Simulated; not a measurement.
# C9H: geometry relaxation (part 1 of 3)

C9H (slab, 10 atoms in the cell), computed with DFT PBE+D3(BJ), scalar-relativistic, plane waves, PAW, no spin polarisation.

The structure derives from an entry of the Crystallography Open Database. The input holds or restrains some coordinates. It belongs to a series of runs on one base structure; here: CH put at a hollow C-C site.

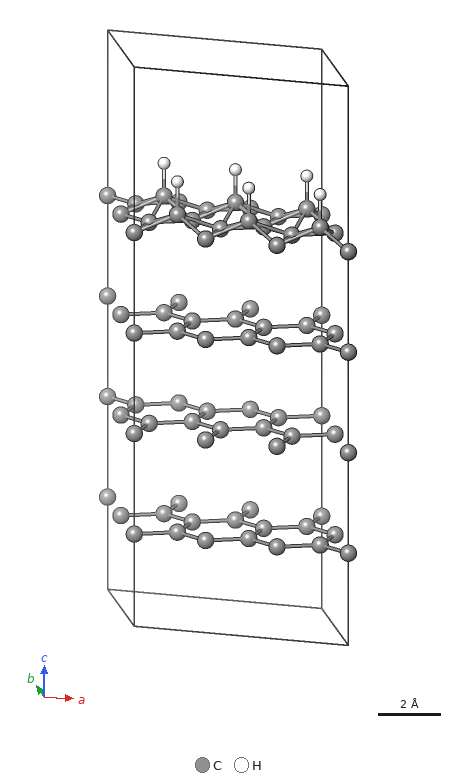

**Figure 1.** The input geometry (ball-and-stick view of the 3 × 2 repeat of the cell, with the vacuum cut short, seen slightly off an axis). An atom can appear more than once, as a periodic image. Near neighbours in the periodic cell (some may lie outside the picture): C has 3 C at 1.42 Å; C has 6 C at 1.42 to 1.52 Å; C has 6 C at 1.52 Å and 1 H at 1.10 Å; H has 1 C at 1.10 Å.

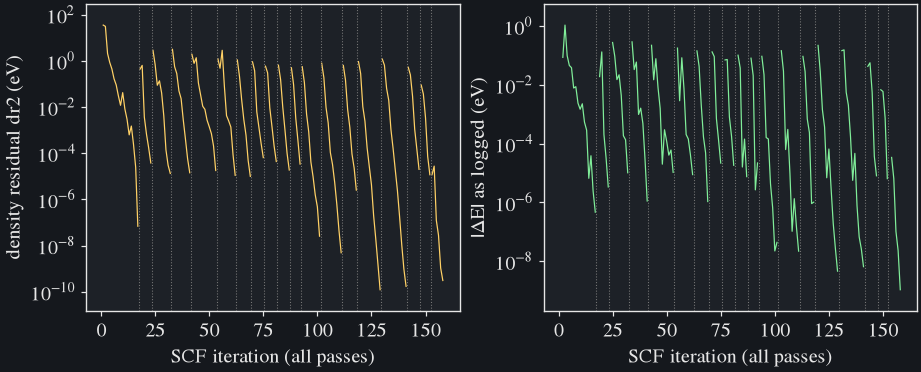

**Figure 2.** Convergence of the self-consistent field: density residual dr2 and size of the energy change against the SCF iteration. The dotted lines part the SCF passes of the relaxation: geometry steps, rejected trials and re-solves on a re-selected basis. The 19 passes take 5 to 17 iterations each, 158 in all.

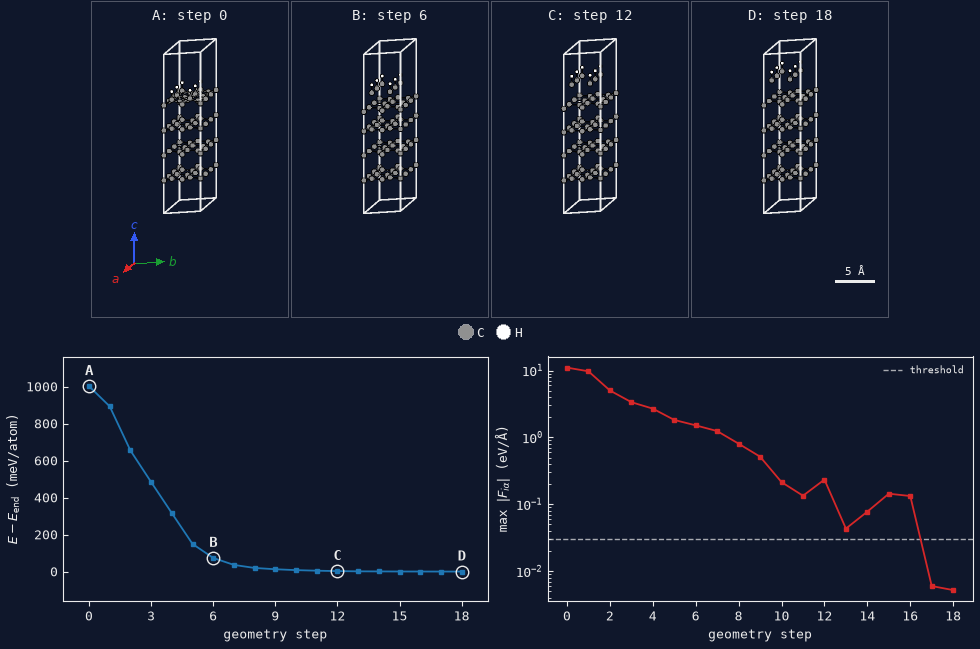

**Figure 3.** Frames of the restrained relaxation (ball-and-stick view of the 3 × 2 repeat of the cell, with the vacuum cut short, seen slightly off an axis) above the curves, on which the letters mark them (the first geometry is step 0 here and step 1 in the log).

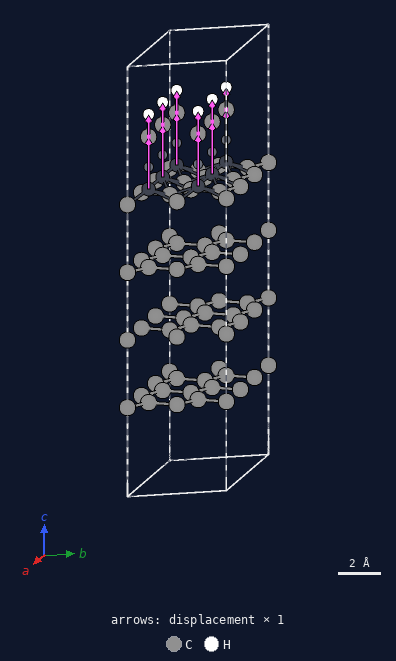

**Figure 4.** Start (faint) and end (solid) with the displacements as pink arrows, at true length (ball-and-stick view of the 3 × 2 repeat of the cell, with the vacuum cut short, seen slightly off an axis). The atom that moves furthest is H10 (2.63 Å). Largest moves by element: H 2.63 Å, C 2.61 Å. The lattice vectors keep their values. Distances before and after: C7–C9 1.522 → 3.443 Å, C9–H10 1.100 → 1.123 Å. Near contacts open: C7–C9 (1.52 → 3.44 Å), C8–C9 (1.52 → 3.44 Å). After 18 geometry steps the energy has fallen by 1002 meV per atom. Largest force component: 11 eV/Å at the start, 0.0052 eV/Å at the end. (Atoms are counted from 1 in the order of the input.)

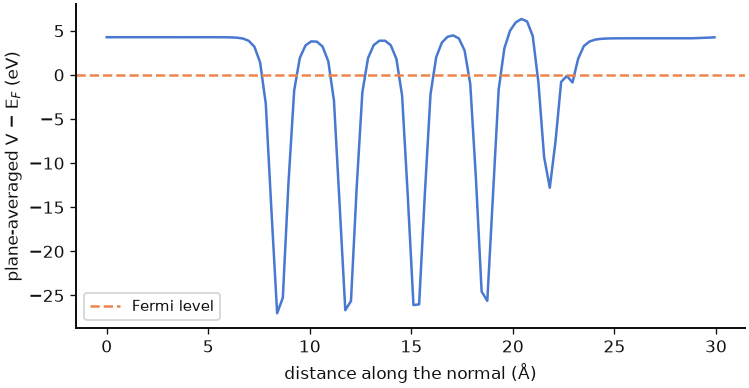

**Figure 5.** Plane average of the electrostatic potential energy of an electron across the cell, from the Fermi level. The vacuum level lies 4.15 eV above the Fermi level on the upper side and 4.27 eV on the lower.

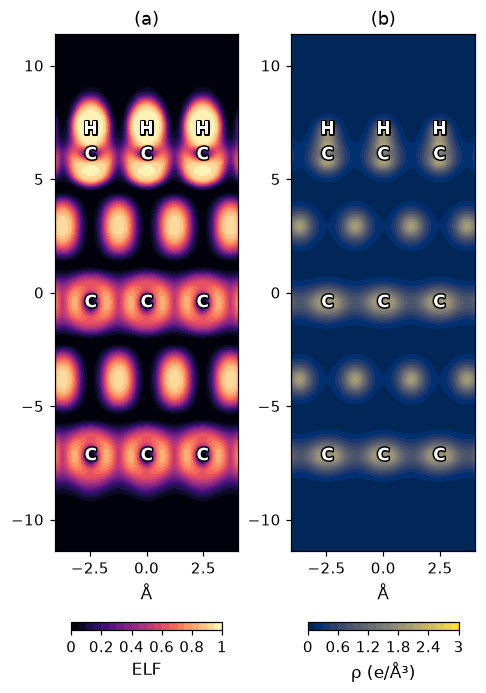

**Figure 6.** (a) electron localisation function; (b) valence charge density (pseudo) on the (11̄0) plane of the calculation cell, a cut from vacuum to vacuum. The section cuts through C and H sites. The density dies away to nearly zero in the vacuum. The fields are those of the smooth PAW valence density.

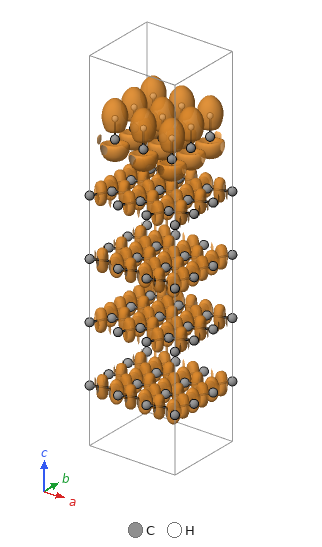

**Figure 7.** Isosurface of the electron localisation function at 0.8 (orange), seen slightly off an axis. Only the valence region is drawn (cores and ρ < 0.01 e/Å³ removed). Sticks mark near contacts. Along the contacts the grid gives the following. C–C (1.42 Å): the ELF peaks at about 0.95 between the atoms, which marks localised, shared-pair bonding.

The input and output of the run follow.

Input:
```yaml
crystal:
  lattice:
    - [2.4649796696, 0.0, 0.0]
    - [-1.2324898348, 2.1347350137, 0.0]
    - [0.0, 0.0, 30.2076501055]
  atoms:
    - { symbol: C, position: [0.0, 0.0, 0.2813856823] }
    - { symbol: C, position: [0.6666666667, 0.3333333333, 0.2813856745] }
    - { symbol: C, position: [0.0, 0.0, 0.3929208932] }
    - { symbol: C, position: [0.3333333333, 0.6666666667, 0.3929208853] }
    - { symbol: C, position: [0.0, 0.0, 0.504456104] }
    - { symbol: C, position: [0.6666666667, 0.3333333333, 0.5044560961] }
    - { symbol: C, position: [0.0, 0.0, 0.6159913148] }
    - { symbol: C, position: [0.3333333333, 0.6666666667, 0.615991307] }
    - { symbol: C, position: [0.6666666667, 0.3333333333, 0.6338675812] }
    - { symbol: H, position: [0.6666666667, 0.3333333333, 0.6702821979] }
basis:
  ecutwfc: 420
kpoints:
  mp_grid: { grid: [12, 12, 1] }
hamiltonian:
  xc: pbe
  dispersion: d3bj
scf:
  occupations: { method: gaussian, width: 0.1 }
output:
  forces: true
  eigenvalues: true
  write_density: true
  write_potential: true
  elf: true
  volumetric_format: npy
relax:
  adjacent_minimum: "off"
  f_tol: 0.03
  max_steps: 70
  constraints: [{ sites: [0, 1, 2, 3] }]
efield:
  axis: 3
  dipole_correction: true
  ramp_width: 0.04
```

Run as:
```bash
dft run input.yaml --threads 2 --pin off --max-ram 5120MiB --backend cpu --events-out ev --progress --plain --runs-dir out
```

The program's output:
```
Engine: dft, x86_64-unknown-linux-gnu
Pseudopotentials: kind: paw
Pseudopotential: C, paw, valence charge 4, recommended cutoff 420 eV (normal), C.paw
Pseudopotential: H, paw, valence charge 1, recommended cutoff 420 eV (normal), H.paw
Functional definition: PBE
  parameter kappa = 0.804
  parameter beta = 0.06672455060314922
  exchange = pbe_x(kappa = kappa, mu = beta*pi^2/3)
  correlation = pbe_c(beta = beta)
Crystal: 10 atoms, lattice volume = 158.955 Å³
Basis set: ecut = 420 eV, 2999 PW (Γ), exchange–correlation on 36×36×432 points (8 copies of the dense FFT grid, shifted against one another)
Bands: 29, of which v1, the nominal top of the filled ones, is band 19 counted from 1 (18 counted from 0)
Symmetry: 6 space group operations
Space group: P3m1 (ITA 156), of the structure as read, at distance tolerance 5.4e-5 Å
k-points: 19 of 144 (time reversal used)
Non-local potential: C, projectors of the file, l = 0: 2, l = 1: 2, l = 2: 1
Non-local potential: H, projectors of the file, l = 0: 2, l = 1: 1
PAW form: soft (Blöchl's): semilocal exchange-correlation on the pseudo side does not see the compensation charge
PAW one-centre angular grid: C, 110 points (default); XC on 64 Gauss nodes
PAW one-centre angular grid: H, 110 points (default); XC on 64 Gauss nodes
Initial density: superposition of atomic densities (neutral atoms: chi_scale 0, normalization atom), corrected by the library's trained network
Initial wavefunctions: pseudopotential atomic-orbital guess
Functional: x = pbe(κ = 0.804, μ = 0.2195149727645171), c = pbe(β = 0.06672455060314922)
SCF iter   1: F=—  HF=-2262.414928 eV  |F-HF|=—  |Δ(HF+E_count)|=         —  Δρ=3.29e-2  dr2=3.55e1  ethr=1.77e-3  p=0.097 e·Å  D=1.10e-1 V/Å  ΔV_dip=-3.32 eV  dr2_dipole=1.37e1  V_vac-E_F(+/−)=3.12/6.44 eV  ⟨swp⟩=9.4  Hψ=3560  notcnv=0  defer=23
efield: sawtooth ramp at fractional position 0.9558 (placed from the atoms, in the widest stretch of the axis that holds none; the zero of the levels goes with the place), width 0.0400; the density the first Hamiltonian is built on has a dipole p = 0.097 e·Å; the dipole correction subtracts the counter field D = 1.10e-1 V/Å, which shifts the + side's vacuum level by -3.32 eV against the − side's; the planar-averaged density in the ramp window peaks in size at 4.0e-5 e/Å³
preconditioner: auto → LDOS  [insulator: Δε(μ)=0.139 eV  Ē_g=15.141 eV  σ=0.100 eV  W_gap=0.65  n_scr=20 (ndim 8)  ℏωp=17.6 eV  f_vac=0.515  D(μ)=1.30/eV (n_scr^D=10)  ε∞_Penn≈2.4  β→1.0]
SCF iter   2: F=—  HF=-2262.500945 eV  |F-HF|=—  |Δ(HF+E_count)|=   8.60e-2  Δρ=3.19e-2  dr2=3.12e1  ethr=1.77e-3  p=0.169 e·Å  D=1.93e-1 V/Å  ΔV_dip=-5.82 eV  dr2_dipole=1.48e1  V_vac-E_F(+/−)=-1.04/4.78 eV  ⟨swp⟩=4.7  Hψ=1482  notcnv=0  defer=69
SCF iter   3: F=—  HF=-2261.421765 eV  |F-HF|=—  |Δ(HF+E_count)|=    1.08e0  Δρ=1.11e-2  dr2=2.09e0  ethr=1.77e-3  p=0.123 e·Å  D=1.40e-1 V/Å  ΔV_dip=-4.23 eV  dr2_dipole=5.02e-1  V_vac-E_F(+/−)=0.50/4.71 eV  ⟨swp⟩=4.1  Hψ=1182  notcnv=0  defer=79
SCF iter   4: F=—  HF=-2261.323478 eV  |F-HF|=—  |Δ(HF+E_count)|=   9.83e-2  Δρ=4.32e-3  dr2=8.57e-1  ethr=1.77e-3  p=0.152 e·Å  D=1.73e-1 V/Å  ΔV_dip=-5.23 eV  dr2_dipole=5.46e-1  V_vac-E_F(+/−)=-0.67/4.50 eV  ⟨swp⟩=2.9  Hψ=886  notcnv=0  defer=85
SCF iter   5: F=—  HF=-2261.277782 eV  |F-HF|=—  |Δ(HF+E_count)|=   4.57e-2  Δρ=3.03e-3  dr2=4.47e-1  ethr=1.77e-3  p=0.132 e·Å  D=1.50e-1 V/Å  ΔV_dip=-4.52 eV  dr2_dipole=9.93e-2  V_vac-E_F(+/−)=-0.28/4.19 eV  ⟨swp⟩=2.3  Hψ=660  notcnv=0  defer=80
SCF iter   6: F=—  HF=-2261.239529 eV  |F-HF|=—  |Δ(HF+E_count)|=   3.83e-2  Δρ=3.27e-3  dr2=1.67e-1  ethr=1.21e-3  p=0.119 e·Å  D=1.36e-1 V/Å  ΔV_dip=-4.10 eV  dr2_dipole=2.05e-2  V_vac-E_F(+/−)=0.41/4.47 eV  ⟨swp⟩=2.7  Hψ=803  notcnv=0  defer=75
SCF iter   7: F=—  HF=-2261.231717 eV  |F-HF|=—  |Δ(HF+E_count)|=   7.81e-3  Δρ=1.75e-3  dr2=9.06e-2  ethr=4.50e-4  p=0.089 e·Å  D=1.01e-1 V/Å  ΔV_dip=-3.05 eV  dr2_dipole=1.66e-2  V_vac-E_F(+/−)=1.33/4.38 eV  ⟨swp⟩=2.3  Hψ=739  notcnv=0  defer=82
SCF iter   8: F=—  HF=-2261.223065 eV  |F-HF|=—  |Δ(HF+E_count)|=   8.65e-3  Δρ=1.06e-3  dr2=3.07e-2  ethr=2.45e-4  p=0.073 e·Å  D=8.34e-2 V/Å  ΔV_dip=-2.52 eV  dr2_dipole=1.07e-2  V_vac-E_F(+/−)=1.80/4.31 eV  ⟨swp⟩=1.7  Hψ=525  notcnv=0  defer=82
SCF iter   9: F=—  HF=-2261.220671 eV  |F-HF|=—  |Δ(HF+E_count)|=   2.39e-3  Δρ=5.68e-4  dr2=1.19e-2  ethr=8.29e-5  p=0.066 e·Å  D=7.53e-2 V/Å  ΔV_dip=-2.27 eV  dr2_dipole=1.22e-2  V_vac-E_F(+/−)=1.97/4.24 eV  ⟨swp⟩=1.8  Hψ=760  notcnv=0  defer=83
SCF iter  10: F=—  HF=-2261.222155 eV  |F-HF|=—  |Δ(HF+E_count)|=   1.48e-3  Δρ=1.24e-3  dr2=4.21e-2  ethr=3.21e-5  p=0.054 e·Å  D=6.11e-2 V/Å  ΔV_dip=-1.85 eV  dr2_dipole=5.95e-3  V_vac-E_F(+/−)=2.47/4.33 eV  ⟨swp⟩=1.9  Hψ=559  notcnv=0  defer=83
SCF iter  11: F=—  HF=-2261.219883 eV  |F-HF|=—  |Δ(HF+E_count)|=   2.27e-3  Δρ=3.97e-4  dr2=8.29e-3  ethr=3.21e-5  p=0.073 e·Å  D=8.28e-2 V/Å  ΔV_dip=-2.50 eV  dr2_dipole=7.36e-3  V_vac-E_F(+/−)=1.76/4.26 eV  ⟨swp⟩=1.6  Hψ=626  notcnv=0  defer=81
SCF iter  12: F=—  HF=-2261.219343 eV  |F-HF|=—  |Δ(HF+E_count)|=   5.40e-4  Δρ=2.78e-4  dr2=2.98e-3  ethr=2.24e-5  p=0.077 e·Å  D=8.76e-2 V/Å  ΔV_dip=-2.65 eV  dr2_dipole=2.93e-3  V_vac-E_F(+/−)=1.62/4.27 eV  ⟨swp⟩=1.8  Hψ=674  notcnv=0  defer=76
SCF iter  13: F=—  HF=-2261.219055 eV  |F-HF|=—  |Δ(HF+E_count)|=   2.88e-4  Δρ=2.24e-4  dr2=6.23e-4  ethr=8.05e-6  p=0.081 e·Å  D=9.25e-2 V/Å  ΔV_dip=-2.79 eV  dr2_dipole=6.46e-4  V_vac-E_F(+/−)=1.48/4.28 eV  ⟨swp⟩=1.6  Hψ=554  notcnv=0  defer=76
SCF iter  14: F=—  HF=-2261.219061 eV  |F-HF|=—  |Δ(HF+E_count)|=   6.61e-6  Δρ=1.89e-4  dr2=1.50e-3  ethr=1.68e-6  p=0.090 e·Å  D=1.02e-1 V/Å  ΔV_dip=-3.08 eV  dr2_dipole=6.46e-4  V_vac-E_F(+/−)=1.21/4.29 eV  ⟨swp⟩=2.1  Hψ=676  notcnv=0  defer=76
SCF iter  15: F=—  HF=-2261.219023 eV  |F-HF|=—  |Δ(HF+E_count)|=   3.87e-5  Δρ=7.42e-5  dr2=2.40e-4  ethr=1.68e-6  p=0.089 e·Å  D=1.02e-1 V/Å  ΔV_dip=-3.08 eV  dr2_dipole=1.09e-4  V_vac-E_F(+/−)=1.21/4.29 eV  ⟨swp⟩=1.5  Hψ=520  notcnv=0  defer=76
SCF iter  16: F=—  HF=-2261.219020 eV  |F-HF|=—  |Δ(HF+E_count)|=   2.41e-6  Δρ=2.76e-5  dr2=2.46e-5  ethr=6.49e-7  p=0.090 e·Å  D=1.02e-1 V/Å  ΔV_dip=-3.08 eV  dr2_dipole=1.04e-5  V_vac-E_F(+/−)=1.21/4.29 eV  ⟨swp⟩=1.1  Hψ=486  notcnv=0  defer=76
SCF iter  17: F=-2261.219020 eV  HF=-2261.219020 eV  |F-HF|=1.10e-7  |Δ(HF+E_count)|=   4.65e-7  Δρ=6.08e-6  dr2=6.86e-8  ethr=6.08e-8  p=0.090 e·Å  D=1.02e-1 V/Å  ΔV_dip=-3.08 eV  dr2_dipole=2.50e-9  V_vac-E_F(+/−)=1.21/4.29 eV  ⟨swp⟩=24.4  Hψ=5544  notcnv=0
SCF 1 converged in 17 iterations: F = -2261.219020 eV  dr2 = 6.86e-8
  greatest PAW one-centre occupation: 0.695 electrons in one spin orbital (limit 2), on the C atom at site 8 (counted from 0), in its partial waves of l = 0
relax step   1: F+E_penalty+E_count = -2261.21901981 eV  Δ(F+E_penalty+E_count) = +0.000e0 eV  max|allowed force component| = 1.104e1 eV/Å  Δτ_max = 0.0000 Å  (17 SCF iters, dr2 threshold 2.25e-5 eV, accepted)
Initial density: handed on by an earlier stage of this run
Initial wavefunctions: those handed on with the density
iter 1 solved again at ethr=1.20e-3 eV; its pass at ethr=3.10e-3 eV (dr2=4.42e-1 eV) is discarded
```

The PBE+D3(BJ) relaxation behind this (10 atoms in its input) needed 80 s on 2 threads of AMD EPYC 7R43 (Zen 3), with a peak memory of 0.49 GiB. The host was shared with other jobs. The program was a development build.
